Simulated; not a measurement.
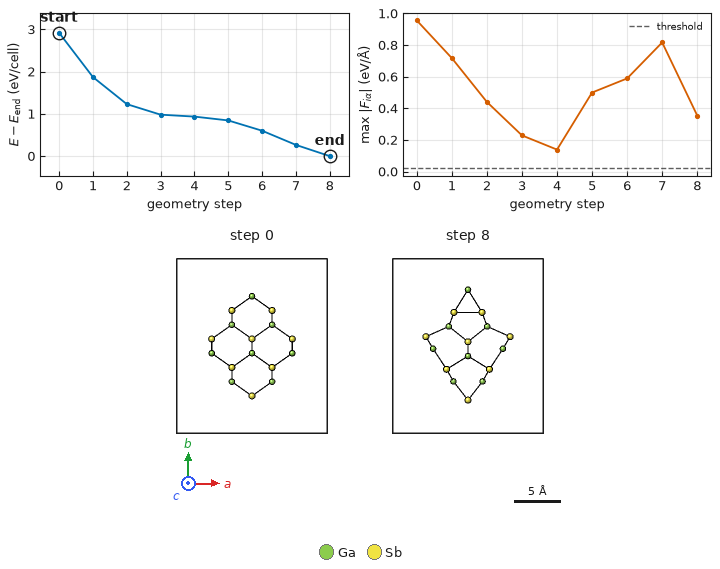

First and last geometry of a relaxation of a wire of composition GaSb, with the history of the run. A ball-and-stick model of the 2 repeat of the cell, with the vacuum cut short, seen along the c axis.

Case: wire along [1 1 0], 16 atoms a period.

Level of theory: DFT PBE, scalar-relativistic, plane waves, PAW.

Input
```yaml
crystal:
  lattice:
    - [17.8, 0.0, 0.0]
    - [0.0, 20.2, 0.0]
    - [0.0, 0.0, 4.3938492984]
  atoms:
    - { symbol: Ga, position: [0.5, 0.7691639163, 0.0], spin: 0.3 }
    - { symbol: Ga, position: [0.5, 0.461548012, 0.0], spin: 0.3 }
    - { symbol: Sb, position: [0.5, 0.538451988, 0.5], spin: 0.3 }
    - { symbol: Sb, position: [0.5, 0.2308360837, 0.5], spin: 0.3 }
    - { symbol: Ga, position: [0.3765772669, 0.6153559641, 0.5], spin: 0.3 }
    - { symbol: Ga, position: [0.3765772669, 0.3077400598, 0.5], spin: 0.3 }
    - { symbol: Sb, position: [0.6234227331, 0.6922599402, 0.0], spin: 0.3 }
    - { symbol: Sb, position: [0.6234227331, 0.3846440359, 0.0], spin: 0.3 }
    - { symbol: Ga, position: [0.6234227331, 0.6153559641, 0.5], spin: 0.3 }
    - { symbol: Ga, position: [0.6234227331, 0.3077400598, 0.5], spin: 0.3 }
    - { symbol: Sb, position: [0.3765772669, 0.6922599402, 0.0], spin: 0.3 }
    - { symbol: Sb, position: [0.3765772669, 0.3846440359, 0.0], spin: 0.3 }
    - { symbol: Ga, position: [0.2531545338, 0.461548012, 0.0], spin: 0.3 }
    - { symbol: Ga, position: [0.7468454662, 0.461548012, 0.0], spin: 0.3 }
    - { symbol: Sb, position: [0.2531545338, 0.538451988, 0.5], spin: 0.3 }
    - { symbol: Sb, position: [0.7468454662, 0.538451988, 0.5], spin: 0.3 }
basis:
  ecutwfc: 420
kpoints:
  mp_grid: { grid: [1, 1, 12] }
hamiltonian:
  xc: pbe
scf:
  occupations: { method: gaussian, width: 0.05 }
  lower_state_search: "off"
output:
  forces: true
  stress: true
  eigenvalues: true
  populations: true
  write_density: true
  write_potential: true
  elf: true
  volumetric_format: npy
magnetization:
  spin_polarized: true
relax:
  adjacent_minimum: "off"
  f_tol: 0.02
  max_steps: 45
  cell: { fix: [a, b, alpha, beta, gamma], stress_tol: 0.03 }
```

Run as
```bash
dft run input.yaml --threads 4 --pin off --max-ram 11264MiB --backend cpu --events-out ev --progress --plain --runs-dir out
```

What do the curves and the structures tell?

The run was cut off at its time limit before the relaxation converged, so the last structure is only a point on the way. The largest moves relative to the structure's centre, 0.76 Å, are those of Ga13 and Ga14. Largest moves by element: Ga 0.76 Å, Sb 0.70 Å. Along the periodic axis the drawn cell goes c 8.788 → 8.620 Å (−1.9 %). Among the contacts that change: Sb7–Sb11 4.394 → 3.061 Å, Ga1–Sb11 2.691 → 2.913 Å, Sb4–Ga10 2.691 → 2.582 Å, Ga2–Sb12 2.691 → 2.745 Å. Among the angles between lasting bonds that change: Sb7–Ga1–Sb11 109.5° → 63.4°, Ga6–Sb4–Ga10 109.5° → 75.8°, Ga9–Sb16–Ga14 109.5° → 86.1°. Over 8 geometry steps the energy falls by 2.919 eV per cell of the calculation. The largest force component goes from 0.96 to 0.35 eV/Å. The program noted that the starting moments weren't kept.

Time and hardware: the PBE cell relaxation behind this (16 atoms in its input) was stopped at its time limit after 39 min of wall time on 4 threads of Intel Xeon Platinum 8259CL (Skylake/Cascade Lake), with a peak memory of 5.3 GiB. The host was shared with other jobs. The program was a development build.
